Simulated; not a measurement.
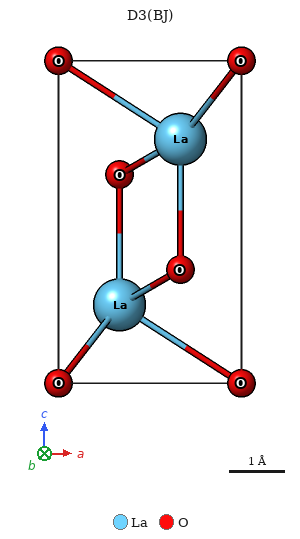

Crystalline La2O3 (set up in P-3m1), relaxed (cell and atoms) with several dispersion corrections. The picture shows the result with D3(BJ). Style: ball-and-stick. Shown: the cell of the calculation, along the b axis.

Computed with an electronic-structure code: PBEsol, built-in PAW. Set-up: plane-wave cutoff 420 eV; k-point mesh 8 × 8 × 5; occupations fermi-dirac; smearing width 0.05 eV; no spin polarisation; cell and atoms relaxed; force threshold 0.01 eV/Å.

| dispersion correction | volume (Å³/atom) | a (Å) | c (Å) |
| --- | --- | --- | --- |
| D3(BJ) | 15.565 | 3.890 | 5.939 |
| D3(BJ)-ATM | 15.614 | 3.892 | 5.952 |
| D4 | ? | ? | ? |
| none | 15.963 | 3.906 | 6.041 |

### Estimate the missing row from the others, and compare with the calculation.

With D4 the volume falls between D3(BJ)-ATM (15.614) and none (15.963). The calculation gives 15.736 Å³/atom (a = 3.895 Å, c = 5.987 Å). In order of volume: D3(BJ) < D3(BJ)-ATM < D4 < none; the spread is 2.6 %.

Whether another phase lies lower wasn't checked.

Cost: 4 timed runs behind this (inputs of 5 atoms) needed 22 to 27 s of wall time each, on 2 threads of Arm Neoverse V2. For example: PBEsol cell relaxation, 22 s; PBEsol+D4 cell relaxation, 23 s; PBEsol+D3(BJ) cell relaxation, 24 s. Each time covers all that its run computed. The hosts were shared, so the times are rough. The program was a development build.
